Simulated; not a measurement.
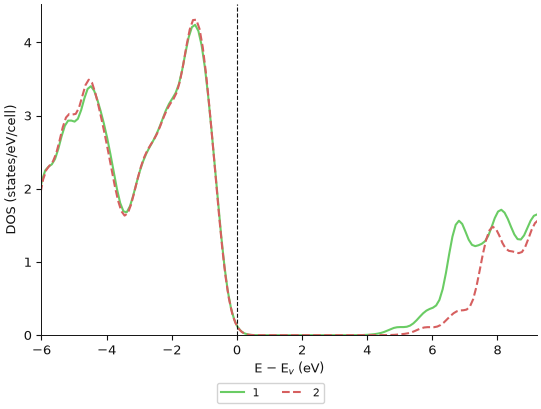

Total densities of states of Al2O3, space group R3m, 5 atoms in the primitive cell (a = 3.002 Å, c = 17.300 Å (hexagonal axes)), by two methods on the same cell. The DOS curves are built from the levels of the k mesh with Gaussians 0.55 eV wide, which also blur the band edges; ripples of that width can come from the mesh. Each is counted from its own valence-band top.

> Which curve is which? The methods: r2SCAN, LDA.

1 is LDA; 2 is r2SCAN. LDA gives a gap of 4.22 eV and r2SCAN gives a gap of 5.09 eV.

Settings. LDA: built-in PAW, no spin polarisation, no spin-orbit coupling, 10×10×10 k mesh, 420 eV cutoff, Fermi-Dirac smearing of 0.05 eV. r2SCAN: built-in PAW, no spin polarisation, no spin-orbit coupling, 10×10×10 k mesh, 500 eV cutoff, Fermi-Dirac smearing of 0.05 eV.

Gaps are the smallest over all k points computed. The cell is at 1 GPa in r2SCAN and −4 GPa in LDA. The PAW data sets were made with another functional. LDA, GGA and most meta-GGA functionals understate gaps. The usual form of Al2O3 is corundum.

Wall time of the runs with 5 atoms in the input: LDA band structure, 13 s; r2SCAN band structure, 20 s. They ran on one thread of Intel Xeon at 2.3 GHz. This isn't a like-for-like benchmark. The hosts were shared, and the program was a development build.
